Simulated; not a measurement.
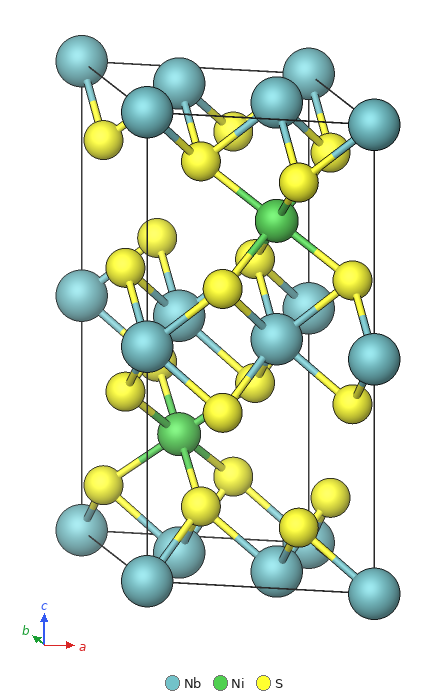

The image is a ball-and-stick drawing of a crystal, viewed slightly off an axis. Lines trace the edges of the conventional unit cell.

Bonds shown: Nb–S up to 3.11 Å, Ni–S up to 2.98 Å (cut-off distances).

The composition is Nb3NiS6.

### Which atoms are bonded to Ni?

Each Ni has six S in an octahedral arrangement. Some metal-metal contacts may not be counted.

### How many neighbours does Nb have, and of what kind?

Each Nb has six S in a trigonal prismatic arrangement. Some metal-metal contacts may not be counted.

### In how many dimensions do the bonds extend?

The bonds build a three-dimensional framework.

Its origin is a structure as deposited in the Crystallography Open Database. The atoms were relaxed in a fixed cell with the program, DFT, PBE, plane-wave PAW, scalar-relativistic.

Time and hardware: the run behind this (20 atoms in its input) took 2.2 min of wall time on 4 threads of Intel Xeon Platinum 8259CL (Skylake/Cascade Lake), with a peak memory of 2.2 GiB. The host was shared, so the time is rough. The program was a development build.
